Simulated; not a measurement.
The coordinates of a crystal:

```xyz
12
Lattice="4.0138 0.0000 0.0000 -2.0069 3.4761 0.0000 0.0000 0.0000 25.0363" Properties=species:S:1:pos:R:3 pbc="T T T"
In    0.0000    0.0000    0.0000
In    2.0069    1.1587    5.5364
Se    0.0000    2.3174    1.2810
Se    0.0000    0.0000    4.2562
In    2.0069    1.1587    8.3454
In    0.0000    2.3174   13.8818
Se    0.0000    0.0000    9.6265
Se    2.0069    1.1587   12.6016
In    0.0000    2.3174   16.6909
In    0.0000    0.0000   22.2273
Se    2.0069    1.1587   17.9719
Se    0.0000    2.3174   20.9471
```

Q: Say what kind of structure these coordinates give.

A: The solid is InSe. The lattice is rhombohedral (trigonal R) and the space group R3m (No. 160). One cell contains 6 In, 6 Se, 12 atoms in all. Each In atom has three Se and one In in a distorted tetrahedral arrangement (2.65 Å to Se, 2.81 Å to In) around it. Se is linked to three In in a trigonal pyramidal arrangement at 2.65 Å. The bonds build InSe layers parallel to (001).

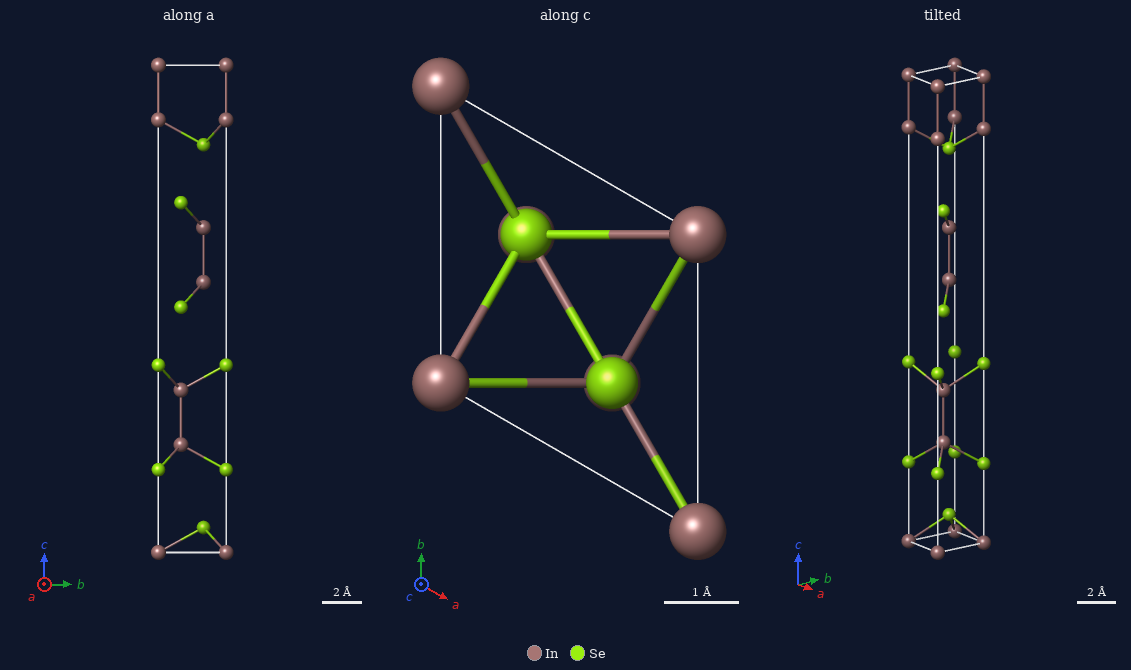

Structure drawing (ball-and-stick), viewed along the a axis, along the c axis and slightly off an axis. One conventional unit cell is outlined, and atoms on its boundary appear in each equivalent place. Colours: indium brown, selenium green.

Its origin is an entry, possibly a prediction, of the Crystallography Open Database. The cell was then strained or its atoms displaced on purpose. It was run through an electronic-structure code as a DFT input.

Run time: the LDA single point behind this (4 atoms in its input) took 27 s of wall time on one thread (processor not recorded). The program was a development build.
